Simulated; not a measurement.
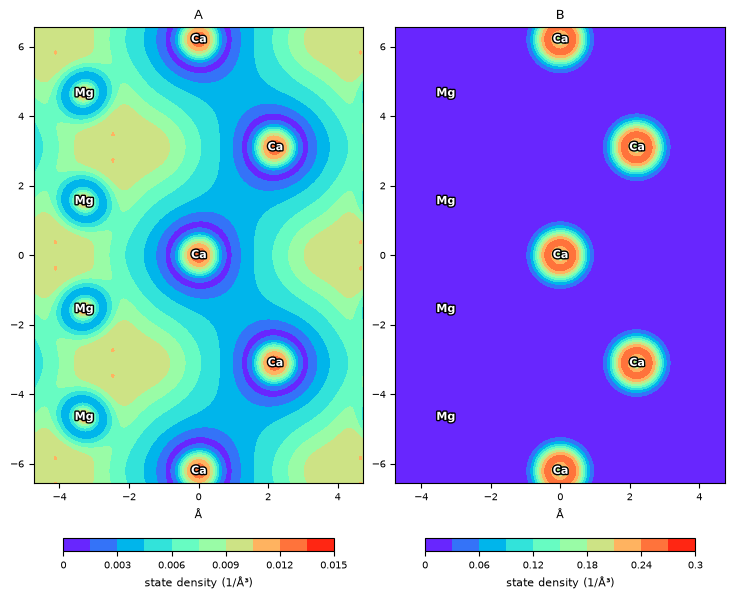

CaMg2: densities of the states in two energy windows, on the (110) plane of the conventional cell.

Space group R-3m. The cell comes from a database of computed structures, not from a measurement.

Level of theory: DFT PBEsol, scalar-relativistic, plane waves, PAW.

Core electrons are frozen (PAW), so the fields are smoothed inside the atomic spheres.

**Match the panels to the energy ranges (zero at the Fermi level): −22.62 to −22.48 eV and −3.9 to −1.9 eV.**

Panel A: −3.9 to −1.9 eV, the middle third of the occupied valence band, mainly Mg 3s (70 %) and Ca 4s (30 %).
Panel B: −22.62 to −22.48 eV, a separate group of bands (semicore or deep states), mainly Ca 3p (over 95 %).
The characters are Löwdin shares on a minimal set of atomic orbitals.

The run took 35 s on 2 threads of Arm Neoverse N1 (shared host), peak memory 0.68 GiB.
